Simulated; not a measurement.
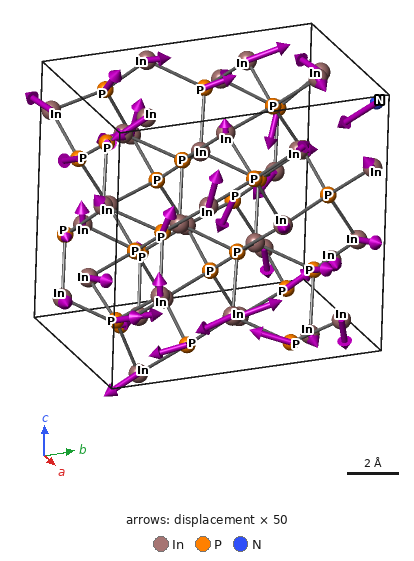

This is a relaxation of a defect cell of composition In₂₄P₂₄N (cell charge −2). The starting structure is drawn; purple arrows show the displacements, magnified 50 times.

The picture is a ball-and-stick view of the cell of the calculation, seen slightly off an axis.

Case: N interstitial, charge -2, atoms relaxed at the host's cell.

Computed with an electronic-structure code, DFT PBE, scalar-relativistic, plane waves, PAW. (plane-wave cutoff 420 eV; k-point mesh 2 × 2 × 2; occupations gaussian; smearing width 0.01 eV; collinear spin; atoms relaxed in a fixed cell; force threshold 0.025 eV/Å; at most 45 steps)

Q: Describe the change and its energy.

A: After 2 accepted moves (3 points after the start) the energy has fallen by 42.5 meV per cell of the calculation. Largest force component: 0.21 eV/Å at the start, 0.02 eV/Å at the end. 1 step only repeated the SCF at the same geometry. The N atom moves most: 0.046 Å along [−1 −1 −1]. By element the largest moves are N 0.046 Å, In 0.037 Å, P 0.034 Å. The lattice vectors keep their values. Some distances before and after: In–N 2.229 → 2.211 Å, In–P 2.553 → 2.535 Å, In–P 2.567 → 2.552 Å, In–P 2.539 → 2.528 Å.

Limits of the set-up: the cell is charged, on a uniform background, and energies carry no finite-size correction.

The PBE relaxation behind this (49 atoms in its input) took 8.1 min of wall time on 4 threads of Intel Xeon at 2.5 GHz (Skylake/Cascade Lake), with a peak memory of 6.9 GiB. Launch command: `dft run input.yaml --threads 4 --pin off --max-ram 10240MiB --backend cpu --events-out ev --progress --plain --runs-dir out`. The machine was shared with other jobs. The program was a development build.
